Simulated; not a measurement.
System: BP, space group P6_3mc (No. 186).

Structure:
```xyz
4
Lattice="3.0801 0.0000 0.0000 -1.5400 2.6674 0.0000 0.0000 0.0000 5.1171" Properties=species:S:1:pos:R:3 pbc="T T T"
B     1.5400    0.8891    2.5623
B     0.0000    1.7783    0.0038
P     1.5400    0.8891    4.4737
P     0.0000    1.7783    1.9151
```

Computed with an electronic-structure code: optical phonons of an insulator on the approach to the zone centre along x, y and z with the field of polar modes, imaginary frequencies are negative, field response on a mesh refined by the program; plane waves with PAW datasets. Level: LDA, no spin polarisation.

wave cutoff 420 eV; k mesh 12×12×8; occupations fixed; pressure 15 GPa.

What does the calculation give for the polar optical modes, transverse and longitudinal, for each direction of approach to the zone centre?

Along x the polar lines lie at 870.8, 879.9, 894.5 cm⁻¹; along y the polar lines lie at 870.8, 879.9, 894.5 cm⁻¹; along z the polar lines lie at 879.9, 885.5 cm⁻¹ (lines above 2 % of the strongest).

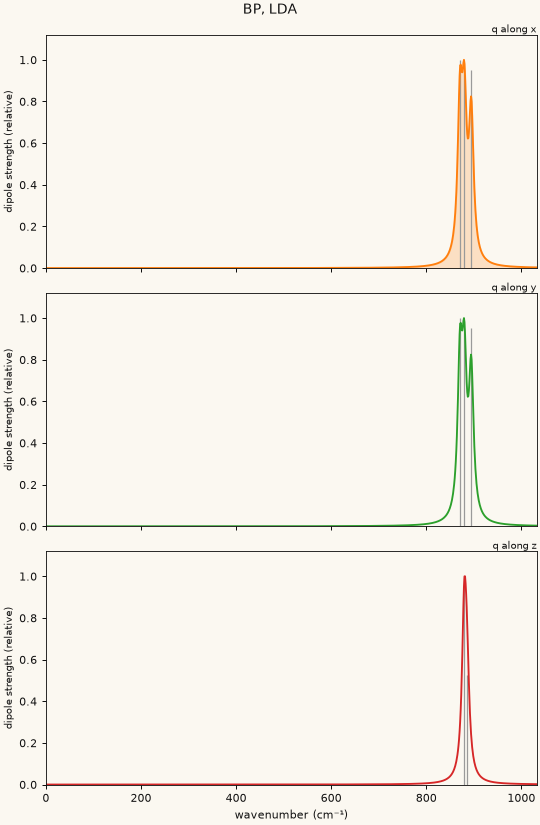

Lines are broadened by Lorentzians of 12 cm⁻¹ full width; each panel is scaled to its strongest line.

Limits of the calculation: a crossing between the sampled k points may be missed; gap may have closed between mesh points.

Timing: the LDA phonon run behind this took 2.4 min of wall time on one thread of Intel Xeon Platinum 8488C (Sapphire Rapids), with a peak memory of 0.99 GiB. The command was `dft run input.yaml --threads 1 --pin off --max-ram 3072MiB --backend cpu --events-out ev --progress --plain --runs-dir out`. The host was shared, and the program was a development build.
